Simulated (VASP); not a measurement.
Input of the run:

INCAR:
```
PREC = Accurate ; ENCUT = 520
EDIFF = 1E-7 ; ISMEAR = 0
SIGMA = 0.02 ; LREAL = F
LASPH = T ; NELM = 100
ALGO = Normal ; ISIF = 2
LWAVE = F ; LCHARG = F
GGA = PE ; NBANDS = 11
```

KPOINTS:
```
regular mesh
0
Gamma
  14 14 14
```

POSCAR:
```
BeTe                                    
1.0
   -0.0000000000      2.8341704280      2.8341704280
    2.8341704280      0.0000000000      2.8341704280
    2.8341704280      2.8341704280     -0.0000000000
  Be              Te            
     1     1
Direct
     0.0000000000000000    1.0000000000000000    0.0000000000000000
     0.2500000000000000    0.2500000000000000    0.2500000000000000
```

KPOINTS_OPT:
```
path GXWKGLUWLK,UX
15
line-mode
reciprocal
 0.0000000000  0.0000000000  0.0000000000  G
 0.5000000000  0.0000000000  0.5000000000  X

 0.5000000000  0.0000000000  0.5000000000  X
 0.5000000000  0.2500000000  0.7500000000  W

 0.5000000000  0.2500000000  0.7500000000  W
 0.3750000000  0.3750000000  0.7500000000  K

 0.3750000000  0.3750000000  0.7500000000  K
 0.0000000000  0.0000000000  0.0000000000  G

 0.0000000000  0.0000000000  0.0000000000  G
 0.5000000000  0.5000000000  0.5000000000  L

 0.5000000000  0.5000000000  0.5000000000  L
 0.6250000000  0.2500000000  0.6250000000  U

 0.6250000000  0.2500000000  0.6250000000  U
 0.5000000000  0.2500000000  0.7500000000  W

 0.5000000000  0.2500000000  0.7500000000  W
 0.5000000000  0.5000000000  0.5000000000  L

 0.5000000000  0.5000000000  0.5000000000  L
 0.3750000000  0.3750000000  0.7500000000  K

 0.6250000000  0.2500000000  0.6250000000  U
 0.5000000000  0.0000000000  0.5000000000  X
```

System: zincblende BeTe, space group F-43m (No. 216), 2 atoms in the primitive cell.

Computed with VASP: PBE, VASP PAW PBE potentials, release 64 (Be, Te), no spin polarisation, no spin-orbit coupling, 14×14×14 k mesh, 520 eV cutoff, Gaussian smearing of 0.02 eV.

Predict the main features of the band structure. The path is Γ–X–W–K–Γ–L–U–W–L–K|U–X.

The bands leave a gap. The gap along this path is 2.02 eV and indirect, from the valence-band top at Γ to the conduction-band bottom at X; the smallest direct gap is 3.63 eV, at Γ. Three bands meet at the valence-band top at Γ: it is triply degenerate (spin aside). The top valence band spans 3.1 eV and the lowest conduction band 3.3 eV. The direct gaps are 4.12 eV at L, 4.59 eV at X and 8.39 eV at W.

Spin-orbit coupling is left out, which matters for Te. LDA, GGA and most meta-GGA functionals understate gaps. The cell was derived from a database entry in an earlier step, so it needn't be the measured one.

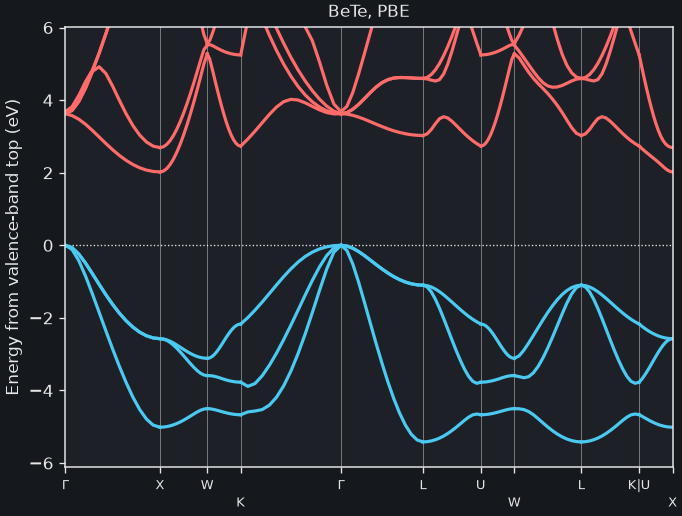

Band structure. Energies are counted from the top of the valence band.

The PBE band structure behind this (2 atoms in its input) needed 44 s (wall time) on one MPI rank of Intel Xeon 6975P-C (Granite Rapids). The command was `mpirun -np 1 vasp_std > vasp.out`. The host was shared with other jobs.
